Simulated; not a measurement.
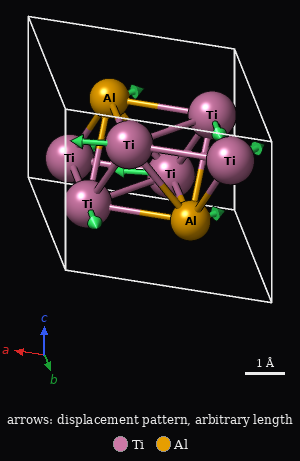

One vibrational mode of solid Ti3Al at the zone centre. The green arrows give the relative displacements of the atoms. A ball-and-stick model of the cell of the calculation, seen from a free direction.

Level of theory: DFT PBEsol, scalar-relativistic, plane waves, PAW. Set-up: plane-wave cutoff 420 eV; k-point mesh 12 × 12 × 10; occupations gaussian; smearing width 0.15 eV; no spin polarisation.

Question: Give the symmetry, activity and frequency of this mode.

Answer: This is the E₁u mode (doubly degenerate; one member of the set is drawn) at 257 cm⁻¹, optical level 7 of 14, counted from below, infrared-active by symmetry. The kinetic energy is shared as Ti 92 %, Al 8 %. In this calculation the crystal has no gap, so free carriers would screen its infrared response.

The PBEsol phonon run behind this took 15 min of wall time on 2 threads of Intel Xeon at 2.5 GHz (Skylake/Cascade Lake), with a peak memory of 2.1 GiB. The host was shared, so the time is rough. The program was a development build.
